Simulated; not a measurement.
GdZr₇O₁₆ (cell charge −1, with a compensating background) (cell with a defect)

Input

```
crystal:
  lattice:
    - [-4.2974407741, 0.0, -5.2917550941]
    - [5.1895664815, 5.2420801746, -0.011986386]
    - [5.1895664815, -5.2420801746, -0.011986386]
  atoms:
    - { symbol: Gd, position: [0.2084803252, 0.4500698009, 0.4812065414], spin: 7.0 }
    - { symbol: Zr, position: [0.211855373, 0.9462961448, 0.9867884592] }
    - { symbol: Zr, position: [0.7117451121, 0.4861373763, 0.9442876828] }
    - { symbol: Zr, position: [0.7087729401, 0.986397098, 0.4435731319] }
    - { symbol: Zr, position: [0.2895746956, 0.0200789227, 0.5573083937] }
    - { symbol: Zr, position: [0.2937278063, 0.5134889061, 0.0534683804] }
    - { symbol: Zr, position: [0.7884341721, 0.0523752663, 0.010742951] }
    - { symbol: Zr, position: [0.791591274, 0.5613321082, 0.5166253293] }
    - { symbol: O, position: [0.1423660634, 0.708753756, 0.5233730593] }
    - { symbol: O, position: [0.1555867118, 0.1942060275, 0.0290082677] }
    - { symbol: O, position: [0.646237568, 0.012493284, 0.6940475841] }
    - { symbol: O, position: [0.6570402586, 0.5135036603, 0.1969892249] }
    - { symbol: O, position: [0.972342016, 0.3874007814, 0.1182041757] }
    - { symbol: O, position: [0.980141502, 0.9026564208, 0.6470089463] }
    - { symbol: O, position: [0.5339288246, 0.3633271122, 0.6134598475] }
    - { symbol: O, position: [0.5187951706, 0.8655050655, 0.1038742676] }
    - { symbol: O, position: [0.4786422238, 0.1358374254, 0.8926604682] }
    - { symbol: O, position: [0.4949071792, 0.6443860496, 0.3847558523] }
    - { symbol: O, position: [0.0076715092, 0.090415485, 0.3569554934] }
    - { symbol: O, position: [0.0276598459, 0.6127384127, 0.8636118337] }
    - { symbol: O, position: [0.3562524479, 0.4747323077, 0.8191613602] }
    - { symbol: O, position: [0.3446223594, 0.9747336503, 0.3053863064] }
    - { symbol: O, position: [0.848212825, 0.8031656678, 0.9775418183] }
    - { symbol: O, position: [0.8314117963, 0.2999692705, 0.4799606246] }
  host:
    lattice:
      - [5.1895664815, 0.0, -0.011986386]
      - [0.0, 5.2420801746, 0.0]
      - [-0.8921257074, 0.0, 5.3037414801]
    atoms:
      - { symbol: Zr, position: [0.7242321835, 0.9562064424, 0.7899661581] }
      - { symbol: Zr, position: [0.7242321835, 0.5437935576, 0.2899661581] }
      - { symbol: Zr, position: [0.2757678165, 0.4562064424, 0.7100338419] }
      - { symbol: Zr, position: [0.2757678165, 0.0437935576, 0.2100338419] }
      - { symbol: O, position: [0.0649840355, 0.1736495708, 0.8500018247] }
      - { symbol: O, position: [0.0649840355, 0.3263504292, 0.3500018247] }
      - { symbol: O, position: [0.549015862, 0.2567540145, 0.0244693447] }
      - { symbol: O, position: [0.450984138, 0.7567540145, 0.4755306553] }
      - { symbol: O, position: [0.549015862, 0.2432459855, 0.5244693447] }
      - { symbol: O, position: [0.450984138, 0.7432459855, 0.9755306553] }
      - { symbol: O, position: [0.9350159645, 0.6736495708, 0.6499981753] }
      - { symbol: O, position: [0.9350159645, 0.8263504292, 0.1499981753] }
total_charge: -1
basis:
  ecutwfc: 420
  xc_grid: 2
kpoints:
  mp_grid: { grid: [2, 2, 2], shift: [0.5, 0.5, 0.5] }
hamiltonian:
  xc: pbe
scf:
  occupations: { method: gaussian, width: 0.02 }
  lower_state_search: "off"
output:
  forces: true
  stress: false
  eigenvalues: true
  populations: true
  hubbard: { sites: [{ species: Gd, l: f }] }
  charged_corrections:
    defect_position: [0.21003384, 0.44523623, 0.48902979]
    epsilon: [[24.6542, 0.0, 1.482], [0.0, 22.8671, 0.0], [1.482, 0.0, 18.4936]]
  write_density: true
  write_potential: true
  elf: true
  volumetric_format: npy
magnetization:
  spin_polarized: true
relax:
  adjacent_minimum: "off"
  f_tol: 0.03
  max_steps: 40
```

Run with:

```sh
dft run input.yaml --threads 8 --pin off --max-ram 16384MiB --backend cpu --events-out ev --progress --plain --runs-dir out
```

The fields are those of the relaxed geometry.

Spin-polarised.

Theory: DFT PBE, scalar-relativistic, plane waves, PAW.

In a PAW calculation such maps are meaningful between the atoms, not at the nuclei.

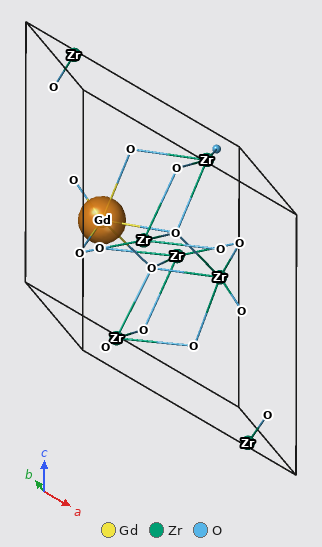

Figure 1. Isosurface of the spin density at +1.5 e/Å³ (orange), seen slightly off an axis. Sticks mark near contacts.

Describe the spin distribution.

Answer. The largest spin moments sit on Gd: +6.7 μB in one cell of 24 atoms: a single local moment. The cell of the calculation (24 atoms) carries 7.0 μB of net spin moment.

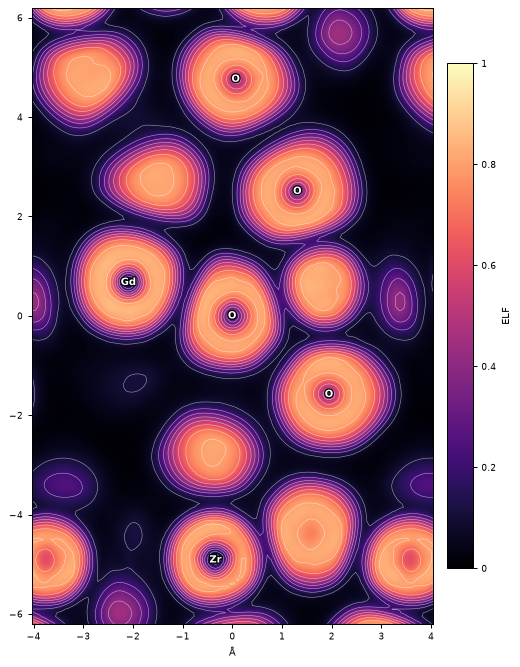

Figure 2. ELF on the (101) plane of the calculation cell.

Interpret the plot.

Answer.
- The plane passes through Gd, Zr and O nuclei.
- Atoms just off the plane (Zr, 0.4 Å away and O, 0.4 Å away) can leave unmarked features too.
- Gd–O (2.20 Å): the ELF peaks at about 0.85 in the valence shell of O, 0.6 Å from its nucleus, and drops to about 0.15 between the two atoms (no shared electron pair shows on this line).
- The features right at Gd and Zr lie inside the PAW spheres, where the map follows smoothed inner orbitals and isn't to be read closely.

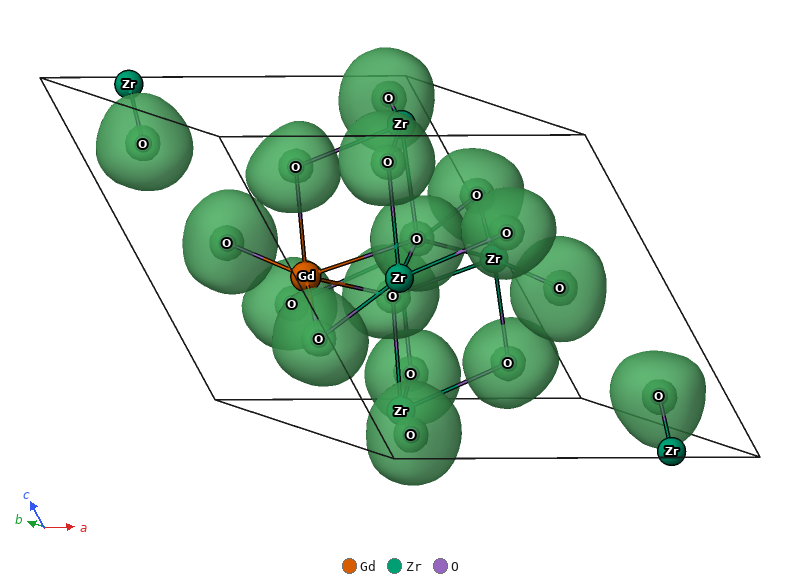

Figure 3. Isosurface of the ELF at 0.65 (green), seen at an oblique angle. Core shells and regions of very low density are left out. Sticks mark near contacts.

Describe the localisation domains.

Answer. At this value the surface marks out 16 regions wrapped around O (the valence shell of each), counted in one cell of 24 atoms. Regions shared between cells count once.


Zr–O (1.99 Å): the ELF peaks at about 0.80 in the valence shell of O, 0.6 Å from its nucleus, and drops to about 0.25 between the two atoms: no localised pair shows between them.

Does the calculation make it a metal, or give it a gap?

Answer. It is gapped, with a Kohn–Sham gap of 3.8 eV at the computed k-points (the band edges may lie off the mesh, which would make the gap smaller).

The PBE relaxation behind this (24 atoms in its input) took 40 s of wall time on 8 threads of Arm Neoverse V2, with a peak memory of 1.6 GiB. The machine was shared with other jobs. The program was a development build.
